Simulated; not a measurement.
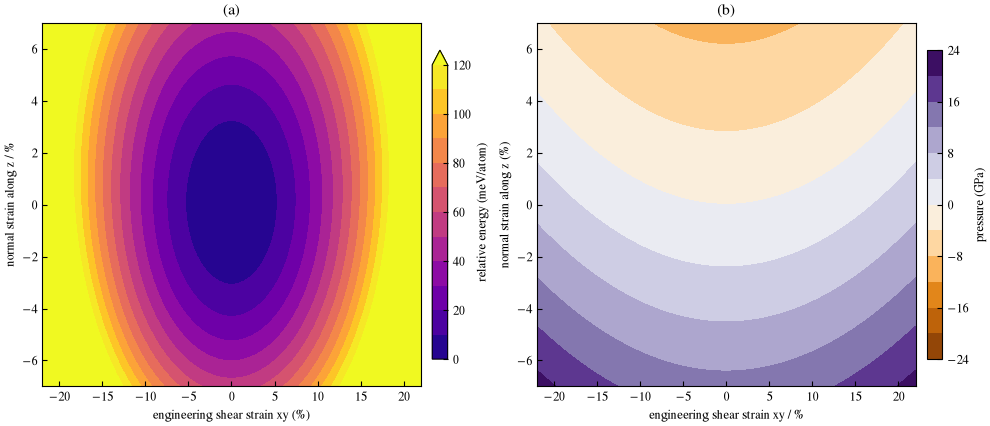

In2O3 (R-3c, No. 167; 10 atoms in the cell). The energy is mapped over two homogeneous strains (x along [1 0 0], y along [1 2 0], z along [0 0 1] of the conventional cell). The first coordinate is: engineering shear strain xy; the second: normal strain along z. Nothing is relaxed (fractional coordinates fixed). The grid has 7 × 7 points; 28 points were computed and 21 follow by symmetry. Points are written as (first, second). Energies are in meV/atom, from the lowest grid point. These are results of an electronic-structure code, DFT PBEsol, scalar-relativistic, plane waves, PAW, not measurements. Settings: cutoff 520 eV, k-mesh 6×6×6, gaussian smearing 0.05 eV, no spin polarisation.

Panel (a) is the energy; panel (b) is the computed pressure, in GPa.

In the figure: filled contours, one colour for all values above the top of the scale. Between grid points the surface is interpolated.

Q: How does the pressure vary over the map, and what is it at the lowest grid point?

A: It runs from −8.9 GPa at (0.0 %, 7.00 %) to 21.6 GPa at (−22.0 %, −7.00 %). At the lowest grid point, (0.0 %, 0.00 %), it is 0.0 GPa.

Time and hardware: the run behind this (10 atoms in its input) needed 8.2 min (wall time) on 2 threads of Intel Xeon Platinum 8375C (Ice Lake). Command: `dft run input.yaml --threads 2 --pin off --max-ram 4096MiB --backend cpu --events-out ev --progress --plain --runs-dir out`. The host was shared, and the program was a development build.
